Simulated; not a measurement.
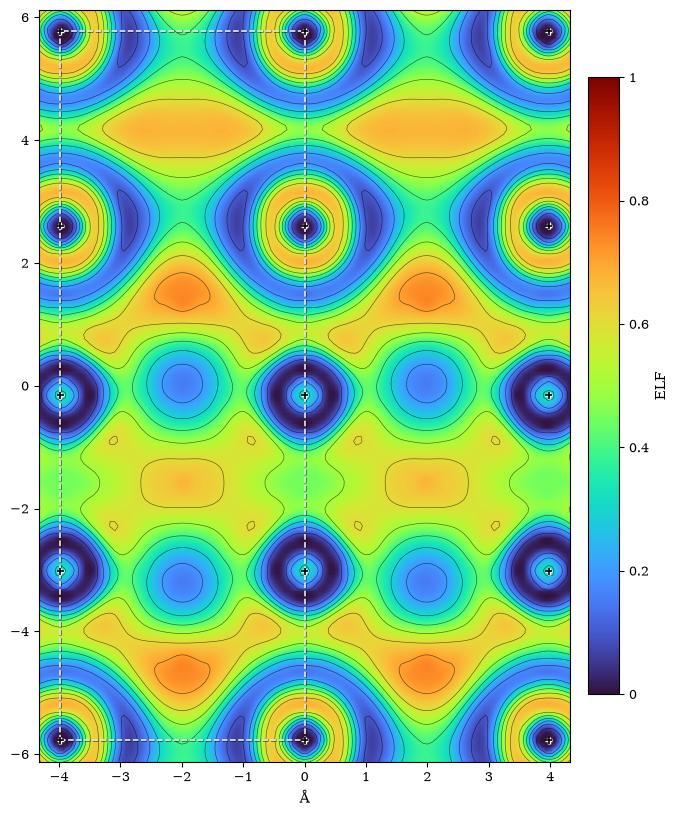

The ELF on a plane through atoms (crosses mark nuclei in the plane).

The calculation used DFT PBE, scalar-relativistic, plane waves, PAW.

Candidates:
A. TiAl3 (interface cell), a = 3.98 Å, b = 5.63 Å, c = 11.55 Å, α = 90.00°, β = 90.00°, γ = 90.00°. Computed without spin polarisation.
B. Cu2S, a = 5.58 Å, b = 5.58 Å, c = 5.58 Å, α = 90.00°, β = 90.00°, γ = 90.00°. Space group Fm-3m; a generated structure, not necessarily the stable one; changed on purpose from its base cell (volume × 1.000 of the coarse rest volume); computed without spin polarisation.
C. LiBeF3, a = 3.55 Å, b = 3.55 Å, c = 3.55 Å, α = 90.00°, β = 90.00°, γ = 90.00°. Space group Pm-3m; a generated structure, not necessarily the stable one; changed on purpose from its base cell (volume × 1.042 of the coarse rest volume); computed pressure about −4 GPa in this cell.

### Which candidate gave the map?

Candidate A: TiAl3 on the (010) plane of the calculation cell, which holds Ti and Al. Ti–Al (2.76 Å): the ELF is about 0.35 at the midpoint.

Cost: 3 timed runs behind this (PBE single point; inputs of 3 to 16 atoms) needed 2.6 to 28 s of wall time each, on 1 to 4 threads of Arm Neoverse N1 or Intel Xeon Platinum 8488C (Sapphire Rapids). The hosts were shared with other jobs. The program was a development build.
